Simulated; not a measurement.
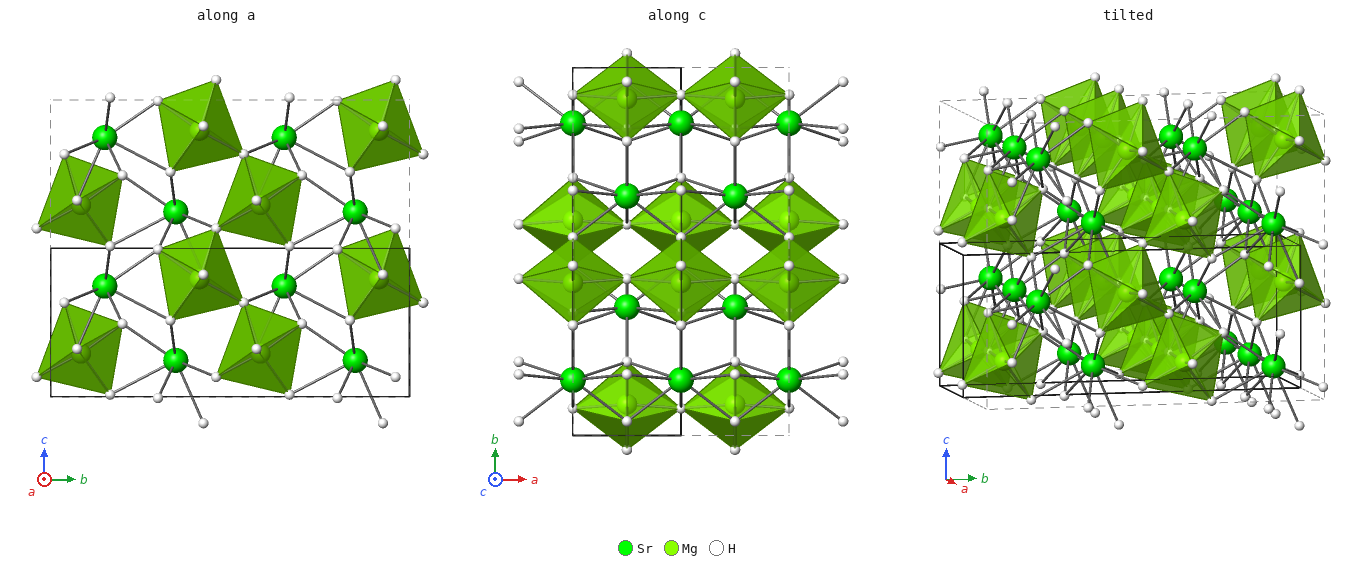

This polyhedral model is shown along the a axis, along the c axis and slightly off an axis. Solid lines give the conventional unit cell, repeated here 2×1×2 times. Some neighbours outside the box are added. Cell: a = 3.958 Å, b = 13.476 Å, c = 5.576 Å, α = 90.00°, β = 90.00°, γ = 90.00°.

Explain the picture.

Composition: SrMgH4. Its lattice is base-centred orthorhombic, its space group Cmc2_1 (No. 36). Atoms per cell: 24 (4 Sr, 4 Mg, 16 H). Counting atoms within bonding range gives coordination numbers of Sr 9, Mg 6 and H 3 to 4 (mean 3.8).

Origin of the cell: a structure listed in the Materials Project. Earlier steps of the study may have refined or changed the cell and positions. It went into a calculation with the program.

Time and hardware: the PBE single point behind this (12 atoms in its input) took 16 s on one thread of Arm Neoverse V1, with a peak memory of 0.44 GiB. The host was shared, so the time is rough. The program was a development build.
